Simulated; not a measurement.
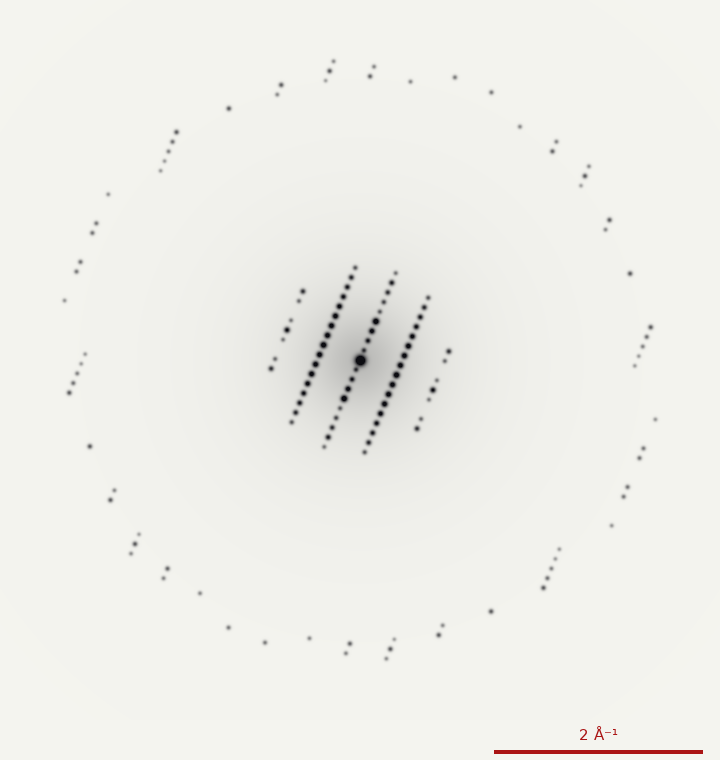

Wide-angle electron diffraction pattern, simulated kinematically at 60 kV (λ = 0.0487 Å, B = 0.2 Å², logarithmic intensity scale). The centre holds the zero-order Laue zone; the ring outside it is the first higher-order Laue zone that is excited.

Measure the ring and find the spacing of the reciprocal-lattice layers along the beam.

Answer. The ring radius is about 2.8 Å⁻¹, so H ≈ λG²/2 is about 0.19 Å⁻¹, and 1/H, about 5.3 Å, is the shortest lattice translation along the beam.

The crystal is La3Ni2B2N3, space group I4/mmm (No. 139), a = 3.716 Å, c = 19.856 Å, seen along [110]. Structure: the end point of a relaxation with DFT, PAW plane waves, pbesol.

What symmetry do the zero layer and the whole pattern have?

Answer. Zero layer: 2mm. With the outer ring, and with Friedel's law holding in this kinematic picture: 2mm.

The run behind this (10 atoms in its input) took 49 min (wall time) on 2 threads (processor not recorded). The command was `dft run input.yaml --threads 2 --pin off --max-ram 4096MiB --backend cpu --events-out ev --progress --plain --runs-dir out`. The program was a development build.
